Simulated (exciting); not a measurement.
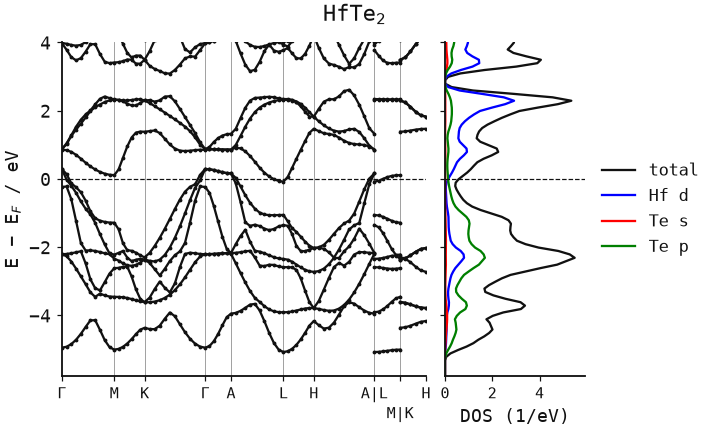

Band structure and density of states. Energies are counted from the Fermi level. The partial curves are projected inside the muffin-tin spheres; the rest of the total lies in parts that aren't drawn and between the spheres.

Question: What lattice type does the k path imply?

Answer: A hexagonal (primitive) lattice: the path Γ–M–K–Γ–A–L–H–A|L–M|K–H runs through the special points of its Brillouin zone.

Input of the run:

```xml
<input>
  <title>HfTe2</title>
  <structure speciespath="./" tshift="false">
    <crystal scale="1">
      <basevect>7.544542867761 0.000000000000 0.000000000000</basevect>
      <basevect>-3.772271433975 6.533765783489 0.000000000000</basevect>
      <basevect>0.000000000000 0.000000000000 13.289239530931</basevect>
    </crystal>
    <species speciesfile="Hf.xml" rmt="2.3">
      <atom coord="0.000000000000 0.000000000000 0.000000000000"/>
    </species>
    <species speciesfile="Te.xml" rmt="2.3">
      <atom coord="0.666666666700 0.333333333300 0.752699350000"/>
      <atom coord="0.333333333300 0.666666666700 0.247300650000"/>
    </species>
  </structure>
  <groundstate do="fromscratch" ngridk="8 8 4" rgkmax="9" gmaxvr="14" lmaxapw="10" lmaxmat="10" lmaxvr="8" xctype="GGA_PBE" stype="Fermi Dirac" swidth="0.00183747" nempty="16" ValenceRelativity="iora*" epsengy="1e-05" epspot="1e-05" maxscl="60" outputlevel="high"/>
  <properties>
    <bandstructure>
      <plot1d>
        <path steps="80">
          <point coord="0 0 0" label="G"/>
          <point coord="0.5 0 0" label="M"/>
          <point coord="0.3333333333 0.3333333333 0" label="K"/>
          <point coord="0 0 0" label="G"/>
          <point coord="0 0 0.5" label="A"/>
          <point coord="0.5 0 0.5" label="L"/>
          <point coord="0.3333333333 0.3333333333 0.5" label="H"/>
          <point coord="0 0 0.5" label="A" breakafter="true"/>
          <point coord="0.5 0 0.5" label="L"/>
          <point coord="0.5 0 0" label="M" breakafter="true"/>
          <point coord="0.3333333333 0.3333333333 0" label="K"/>
          <point coord="0.3333333333 0.3333333333 0.5" label="H"/>
        </path>
      </plot1d>
    </bandstructure>
    <dos nwdos="300" winddos="-0.6 0.5" inttype="tetra" ngrdos="100" nsmdos="2" lmirep="true"/>
    <chargedensityplot>
      <plot3d>
        <box grid="20 20 36">
          <origin coord="0 0 0"/>
          <point coord="1 0 0"/>
          <point coord="0 1 0"/>
          <point coord="0 0 1"/>
        </box>
      </plot3d>
    </chargedensityplot>
    <elfplot>
      <plot3d>
        <box grid="20 20 36">
          <origin coord="0 0 0"/>
          <point coord="1 0 0"/>
          <point coord="0 1 0"/>
          <point coord="0 0 1"/>
        </box>
      </plot3d>
    </elfplot>
    <exccplot>
      <plot3d>
        <box grid="20 20 36">
          <origin coord="0 0 0"/>
          <point coord="1 0 0"/>
          <point coord="0 1 0"/>
          <point coord="0 0 1"/>
        </box>
      </plot3d>
    </exccplot>
  </properties>
</input>
```

System: CdI2-type HfTe₂, space group P-3m1 (No. 164), 3 atoms in the cell.

Level of theory: PBE, all-electron LAPW+lo, shipped species files, valence relativity iora*, no spin polarisation, no spin-orbit coupling, 8×8×4 k mesh, Fermi-Dirac smearing of 0.05 eV; code exciting sodium.

Question: Does this material conduct, going by its bands?

Answer: A metal: bands cross the Fermi level along this path.

Question: What is the density of states at the Fermi level?

Answer: The density of states is about 0.61 per eV and cell at the Fermi level (mean within 0.1 eV) and changes fast nearby: within 0.3 eV it runs from 0.43 to 1.1 per eV and cell.

Question: Which states dominate at the Fermi level?

Answer: By projected weight, the states within 0.3 eV of the Fermi level are Hf d (54 %) and Te p (38 %).

Question: Which levels at K lie nearest to the Fermi level?

Answer: At K the nearest levels lie 2.30 eV below and 1.38 eV above the Fermi level.

Spin-orbit coupling is left out, which matters for Hf and Te. The cell is a database's computed one. Bands are joined in order of energy, so crossings between the computed points show as kinks or gaps.

Run time: the PBE band structure behind this (3 atoms in its input) took 13 min of wall time on one thread of Arm Neoverse V1. Launch command: `OMP_NUM_THREADS=1 exciting_smp`. The host was shared with other jobs, which can slow a run.
